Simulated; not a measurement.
# SrIF: molecular dynamics (part 2 of 2)

Continued. System: SrIF (P4/nmm, 18 atoms in the cell). Method: DFT PBE+D3(BJ), scalar-relativistic, plane waves, PAW, no spin polarisation; cutoff 420 eV, 2×1×2 k-mesh, Fermi–Dirac smearing of 0.02 eV. The structure derives from a Materials Project entry. Some settings of this run were made unusual or wrong on purpose.

Geometry of the input (Å; fractional positions):
```
-4.2761  -4.2761  0.0000
0.0000  0.0000  8.9788
-4.2761  8.5522  0.0000
Sr 0.3333  0.1478  0.1667
Sr 0.0000  0.1478  0.5000
Sr 0.6667  0.1478  0.8333
Sr 0.5000  0.8522  0.5000
Sr 0.1667  0.8522  0.8333
Sr 0.8333  0.8522  0.1667
I  0.3333  0.6734  0.1667
I  0.0000  0.6734  0.5000
I  0.6667  0.6734  0.8333
I  0.5000  0.3266  0.5000
I  0.1667  0.3266  0.8333
I  0.8333  0.3266  0.1667
F  0.1667  0.0000  0.3333
F  0.8333  0.0000  0.6667
F  0.5000  0.0000  -0.0000
F  0.6667  0.0000  0.3333
F  0.3333  0.0000  0.6667
F  0.0000  0.0000  0.0000
```

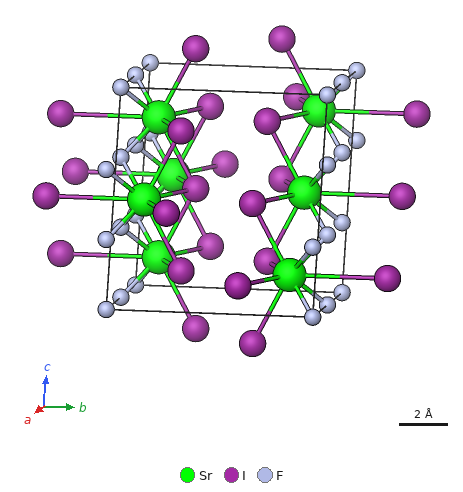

**Figure 1.** The structure as given in the input (ball-and-stick view of the cell of the calculation, seen slightly off an axis; bonded neighbours outside the cell are drawn too).

### What the program printed, continued
```
md step    13: t =   104.00 fs  T =   226.9 K  F+E_penalty+E_count = -71231.35233170 eV  E_kin = 0.527900 eV  conserved = -71225.25350145 eV  P_inst = -0.1331 GPa  V = 486.7039 Å³  selection 1  (7 SCF iters, 3 dispersion substeps)
SCF 15 converged in 7 iterations: F = -71231.341081 eV  dr2 = 4.11e-8
md step    14: t =   112.00 fs  T =   219.0 K  F+E_penalty+E_count = -71231.34108131 eV  E_kin = 0.509522 eV  conserved = -71225.25392971 eV  P_inst = -0.1683 GPa  V = 487.0309 Å³  selection 1  (7 SCF iters, 3 dispersion substeps)
SCF 16 converged in 7 iterations: F = -71231.369945 eV  dr2 = 7.16e-8
md step    15: t =   120.00 fs  T =   284.9 K  F+E_penalty+E_count = -71231.36994540 eV  E_kin = 0.662897 eV  conserved = -71225.26055999 eV  P_inst = -0.1220 GPa  V = 487.0903 Å³  selection 1  (7 SCF iters, 3 dispersion substeps)
SCF 17 converged in 7 iterations: F = -71231.366187 eV  dr2 = 7.69e-8
md step    16: t =   128.00 fs  T =   202.4 K  F+E_penalty+E_count = -71231.36618718 eV  E_kin = 0.470835 eV  conserved = -71225.25573663 eV  P_inst = -0.0328 GPa  V = 486.5648 Å³  selection 1  (7 SCF iters, 3 dispersion substeps)
SCF 18 converged in 7 iterations: F = -71231.354104 eV  dr2 = 4.35e-8
md step    17: t =   136.00 fs  T =   165.5 K  F+E_penalty+E_count = -71231.35410380 eV  E_kin = 0.384992 eV  conserved = -71225.25248496 eV  P_inst = 0.1016 GPa  V = 485.5785 Å³  selection 1  (7 SCF iters, 3 dispersion substeps)
SCF 19 converged in 7 iterations: F = -71231.357606 eV  dr2 = 3.25e-8
md step    18: t =   144.00 fs  T =   213.4 K  F+E_penalty+E_count = -71231.35760627 eV  E_kin = 0.496601 eV  conserved = -71225.25411894 eV  P_inst = 0.1908 GPa  V = 485.1748 Å³  selection 1  (7 SCF iters, 3 dispersion substeps)
SCF 20 converged in 8 iterations: F = -71231.372137 eV  dr2 = 1.57e-8
md step    19: t =   152.00 fs  T =   206.2 K  F+E_penalty+E_count = -71231.37213740 eV  E_kin = 0.479729 eV  conserved = -71225.25363362 eV  P_inst = 0.1842 GPa  V = 485.2272 Å³  selection 1  (8 SCF iters, 3 dispersion substeps)
SCF 21 converged in 7 iterations: F = -71231.404402 eV  dr2 = 4.87e-8
md step    20: t =   160.00 fs  T =   190.1 K  F+E_penalty+E_count = -71231.40440221 eV  E_kin = 0.442269 eV  conserved = -71225.25164732 eV  P_inst = 0.1149 GPa  V = 485.2932 Å³  selection 1  (7 SCF iters, 3 dispersion substeps)
SCF 22 converged in 8 iterations: F = -71231.450797 eV  dr2 = 8.86e-9
md step    21: t =   168.00 fs  T =   264.2 K  F+E_penalty+E_count = -71231.45079660 eV  E_kin = 0.614641 eV  conserved = -71225.25570017 eV  P_inst = 0.0610 GPa  V = 485.2405 Å³  selection 1  (8 SCF iters, 3 dispersion substeps)
SCF 23 converged in 8 iterations: F = -71231.468030 eV  dr2 = 1.42e-8
md step    22: t =   176.00 fs  T =   155.3 K  F+E_penalty+E_count = -71231.46803003 eV  E_kin = 0.361389 eV  conserved = -71225.25243725 eV  P_inst = -0.0192 GPa  V = 484.6344 Å³  selection 1  (8 SCF iters, 3 dispersion substeps)
SCF 24 converged in 7 iterations: F = -71231.478245 eV  dr2 = 4.26e-8
md step    23: t =   184.00 fs  T =   191.1 K  F+E_penalty+E_count = -71231.47824528 eV  E_kin = 0.444590 eV  conserved = -71225.25363411 eV  P_inst = -0.0067 GPa  V = 483.8182 Å³  selection 1  (7 SCF iters, 3 dispersion substeps)
SCF 25 converged in 7 iterations: F = -71231.485936 eV  dr2 = 1.10e-8
md step    24: t =   192.00 fs  T =   186.4 K  F+E_penalty+E_count = -71231.48593589 eV  E_kin = 0.433750 eV  conserved = -71225.25359471 eV  P_inst = -0.0461 GPa  V = 483.3168 Å³  selection 1  (7 SCF iters, 3 dispersion substeps)
SCF 26 converged in 6 iterations: F = -71231.490231 eV  dr2 = 8.71e-8
md step    25: t =   200.00 fs  T =   203.7 K  F+E_penalty+E_count = -71231.49023051 eV  E_kin = 0.474022 eV  conserved = -71225.25282526 eV  P_inst = -0.0662 GPa  V = 482.9460 Å³  selection 1  (6 SCF iters, 3 dispersion substeps)
SCF 27 converged in 7 iterations: F = -71231.508569 eV  dr2 = 5.22e-8
md step    26: t =   208.00 fs  T =   251.6 K  F+E_penalty+E_count = -71231.50856887 eV  E_kin = 0.585325 eV  conserved = -71225.25702737 eV  P_inst = -0.0500 GPa  V = 482.4655 Å³  selection 1  (7 SCF iters, 3 dispersion substeps)
SCF 28 converged in 7 iterations: F = -71231.508333 eV  dr2 = 3.23e-8
md step    27: t =   216.00 fs  T =   256.8 K  F+E_penalty+E_count = -71231.50833256 eV  E_kin = 0.597461 eV  conserved = -71225.25494802 eV  P_inst = -0.0096 GPa  V = 481.8958 Å³  selection 1  (7 SCF iters, 3 dispersion substeps)
Crystal: 18 atoms, lattice volume = 481.083 Å³
iter 1 solved again at ethr=2.85e-5 eV; its pass at ethr=3.10e-3 eV (dr2=5.82e-2 eV) is discarded
SCF iter   1: F=—  HF=-71231.528193 eV  |F-HF|=—  |Δ(HF+E_count)|=         —  Δρ=4.74e-3  dr2=5.90e-2  ethr=2.85e-5  ⟨swp⟩=8.5  Hψ=1423  notcnv=0  defer=1
preconditioner: auto → Resta (q_TF=auto, 2.365 Å⁻¹)  ε∞=3.0  [insulator: Δε(μ)=4.878 eV  Ē_g=13.153 eV  σ=0.020 eV  W_gap=1.00  n_scr=106 (ndim 8)  ℏωp=18.5 eV  f_vac=0.037  D(μ)=0.00/eV (n_scr^D=0)  ε∞_Penn≈3.0]
SCF iter   2: F=—  HF=-71231.509342 eV  |F-HF|=—  |Δ(HF+E_count)|=   1.89e-2  Δρ=2.13e-3  dr2=1.08e-2  ethr=2.85e-5  ⟨swp⟩=4.0  Hψ=451  notcnv=0
SCF iter   3: F=—  HF=-71231.505985 eV  |F-HF|=—  |Δ(HF+E_count)|=   3.36e-3  Δρ=5.02e-4  dr2=5.29e-4  ethr=5.28e-6  ⟨swp⟩=2.5  Hψ=421  notcnv=0
SCF iter   4: F=—  HF=-71231.505908 eV  |F-HF|=—  |Δ(HF+E_count)|=   7.68e-5  Δρ=1.84e-4  dr2=5.59e-5  ethr=2.59e-7  ⟨swp⟩=2.0  Hψ=358  notcnv=0
SCF iter   5: F=—  HF=-71231.506248 eV  |F-HF|=—  |Δ(HF+E_count)|=   3.40e-4  Δρ=3.78e-5  dr2=3.89e-6  ethr=2.74e-8  ⟨swp⟩=2.0  Hψ=340  notcnv=0
SCF iter   6: F=—  HF=-71231.506249 eV  |F-HF|=—  |Δ(HF+E_count)|=   8.06e-7  Δρ=7.77e-6  dr2=2.97e-7  ethr=1.91e-9  ⟨swp⟩=2.0  Hψ=430  notcnv=0
SCF iter   7: F=-71231.506249 eV  HF=-71231.506249 eV  |F-HF|=5.04e-8  |Δ(HF+E_count)|=   1.95e-7  Δρ=4.98e-6  dr2=7.43e-8  ethr=4.90e-11  ⟨swp⟩=5.0  Hψ=926  notcnv=0
SCF 29 converged in 7 iterations: F = -71231.506249 eV  dr2 = 7.43e-8
md step    28: t =   224.00 fs  T =   216.1 K  F+E_penalty+E_count = -71231.50624882 eV  E_kin = 0.502902 eV  conserved = -71225.25220317 eV  P_inst = 0.0115 GPa  V = 481.0826 Å³  selection 1  (7 SCF iters, 3 dispersion substeps)
Basis set: ecut = 420 eV, 9369 PW (Γ), exchange–correlation on 90×120×128 points (8 copies of the dense FFT grid, shifted against one another)
Initial wavefunctions: pseudopotential atomic-orbital guess (no wavefunctions were taken with the density)
iter 1 solved again at ethr=7.55e-7 eV; its pass at ethr=3.10e-3 eV (dr2=1.54e-3 eV) is discarded
SCF iter   1: F=—  HF=-71231.507735 eV  |F-HF|=—  |Δ(HF+E_count)|=         —  Δρ=1.49e-5  dr2=2.67e-7  ethr=7.55e-7  ⟨swp⟩=7.5  Hψ=2125  notcnv=0
eigensolver tolerance schedule: the retry pair's looser diagonalisation over-reported the residual by 5755.18 of it (diagonalisation noise at an unbounded share of the residual, at the tolerance the schedule requests for it); recorded, not acted on — ethr = c·dr2/N_el stays at c = 1.0e-1
preconditioner: auto → Resta (q_TF=auto, 2.365 Å⁻¹)  ε∞=3.0  [insulator: Δε(μ)=4.876 eV  Ē_g=13.157 eV  σ=0.020 eV  W_gap=1.00  n_scr=106 (ndim 8)  ℏωp=18.5 eV  f_vac=0.038  D(μ)=0.00/eV (n_scr^D=0)  ε∞_Penn≈3.0]
SCF iter   2: F=—  HF=-71231.507552 eV  |F-HF|=—  |Δ(HF+E_count)|=   1.82e-4  Δρ=5.97e-6  dr2=6.48e-8  ethr=4.90e-11  ⟨swp⟩=3.5  Hψ=1364  notcnv=0
SCF iter   3: F=-71231.507553 eV  HF=-71231.507552 eV  |F-HF|=3.51e-8  |Δ(HF+E_count)|=   5.41e-8  Δρ=3.36e-6  dr2=1.05e-8  ethr=3.18e-11  ⟨swp⟩=3.0  Hψ=785  notcnv=0
SCF 30 converged in 3 iterations: F = -71231.507553 eV  dr2 = 1.05e-8
SCF converged after 3 iterations
Free energy (F): -71231.507553 eV
Harris-Foulkes:  -71231.507552 eV  (|F-HF|=3.51e-8)
Internal energy: -71231.507553 eV  (E = F + TS)
E sigma→0 (E₀):  -71231.507553 eV
Fermi energy:    8.196002 eV
--- Per-component energies (eV) ---
  E_band       = -2935.600644
  E_kinetic    = 3850.403547
  E_local      = -19579.015298  (includes V_loc(G=0)·N_el)
  E_nonlocal   = 1110.940577
  E_hartree    = 8598.831536
  E_xc         = -2295.502095
  E_vxc        = -2368.467647  (∫ρ·V_xc dr)
  E_paw        = -46272.655247  (= ΣΔE_a)
  E_vpaw       = -3147.134894  (= ΣTr[D̂ρ^β])
  E_aug_tail   = 0.012241  (compensation charges beyond the density's cutoff)
  E_ewald      = -16640.277852
  E_disp       = -4.244962  (pairwise vdW)
  E_smearing   = -0.000000  (= −TS)
  E_closure    = 0.000000  (closes the sum)
  Σ components = -71231.507553   (vs F -71231.507553, Δ=0.00e0)
--- Forces (eV/Å), atoms counted from 1 ---
  atom   1  Sr     0.01507000     0.05405133    -0.17350446
  atom   2  Sr     0.19782670    -0.06095110     0.02651451
  atom   3  Sr     0.24798376     0.05072061    -0.12300348
  atom   4  Sr     0.20820769    -0.11477684     0.26385139
  atom   5  Sr     0.24806266     0.08990549     0.15185650
  atom   6  Sr    -0.67744718     0.64387667    -0.11632937
  atom   7  I      0.20887510     0.16053285     0.25021999
  atom   8  I     -0.16999892    -0.02410279     0.04944574
  atom   9  I     -0.08948042    -0.23803444    -0.42670858
  atom  10  I      0.09007408     0.09297497     0.13975244
  atom  11  I      0.13906677     0.05709102     0.07646384
  atom  12  I     -0.17946609    -0.33951326     0.15531420
  atom  13  F      0.03961361    -0.16451776    -0.25265345
  atom  14  F     -0.14303593    -0.10826052    -0.20573727
  atom  15  F      0.37993403    -0.02011018     0.41775678
  atom  16  F     -0.10669979     0.18157455    -0.34427994
  atom  17  F     -0.07320184    -0.00880629    -0.18686317
  atom  18  F     -0.33540225    -0.25166941     0.29794510
  max |Σ_I F_I| component: 4.08e-5 eV/Å
--- Stress (GPa, compression-positive) ---
       -0.109160       0.010225       0.304434
        0.010225      -0.174248      -0.208665
        0.304434      -0.208665      -0.017644
  P = ⅓ Tr σ = -0.1004 GPa (-1.004 kbar)
--- MD trajectory: 28 steps, t = 0.0 → 224.0 fs ---
  final state: T = 216.1 K   F+E_penalty+E_count = -71231.50624882 eV   E_kin = 0.502902 eV
  conserved energy: peak-to-peak 1.073e-2 eV (5.960e-4 eV/atom) over 224.0 fs
  cell: V = 481.0826 Å³ at the end; means of 29 rows, the approach among them: V = 486.8946 Å³, P_inst = -0.0642 GPa
  mean static stress (GPa): xx -0.3133  yy -0.2727  zz 0.0847  yz -0.1221  xz 0.1266  xy -0.0125
  the result is of one more SCF, on plane waves selected at the last cell: its energy does not rank with the rows'
```

### What the run reported

- outcome: finished
- mean temperature over the second half: 214 K
- trajectory: 28 steps, 224 fs
- ensemble: npt_langevin
- temperature in the input: 200.0 K
- time step: 8.0 fs
- space group of the start (tolerance 0.01 Å): P4/nmm (129)
- electrons treated: 204
- potential energy (free energy of the electrons) (last step): −71231.5076 eV
- Fermi energy (last step): 8.196 eV
- pressure (without the kinetic term) (last step): −0.10 GPa
- largest force (length of the vector) (last step): 0.942 eV/Å
- hardware: 4 threads of an Arm (aarch64) CPU, shared host
- wall time: 3.6 min (CPU time 14 min)
- peak memory: 1 GiB

Some settings of this run were drawn to be unusual or wrong. It finished; results that depend on the unusual settings are not reference values. The k-point mesh is coarse (a preliminary or cheap run), so energies and forces are approximate. Warnings of the run: the SCF threshold is looser than advised for the printed stress. So short a trajectory is not equilibrated. The logged temperature at the start can lie below the typed one, since it is counted over all degrees of freedom.
